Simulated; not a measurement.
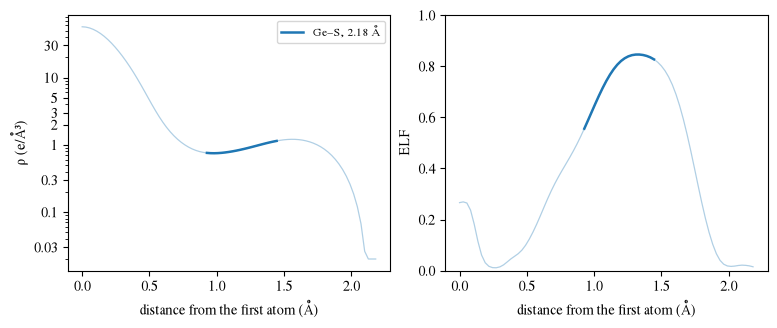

Figure. GeS2. Valence pseudo-density and ELF along straight lines between neighbouring atoms. Thin, pale parts lie inside the atomic spheres.

Space group P4₂/nmc; a cell that goes back to a database of computed crystals (as listed there, or changed since), not necessarily the ambient phase; started from the database structure prototype, which need not be the ambient phase; changed on purpose from its base cell (hydrostatic strain -6.0%); not relaxed (largest force 0.4 eV/Å); computed pressure about 16 GPa in this cell.

All numbers below come from DFT, PBE, plane waves, PAW.

Core electrons are frozen (PAW), and the valence fields are smoothed inside the atomic spheres.

> What can be read from the curves?

Ge–S (2.18 Å): ρ is about 0.78 e/Å³ halfway; the ELF peaks at about 0.85 in the valence shell of S, 0.8 Å from its nucleus, and is about 0.75 at the midpoint.

The PBE single point behind this (6 atoms in its input) needed 1.6 s on 4 threads of Intel Xeon Platinum 8559C (Emerald Rapids), with a peak memory of 0.49 GiB. The host was shared, and the program was a development build.
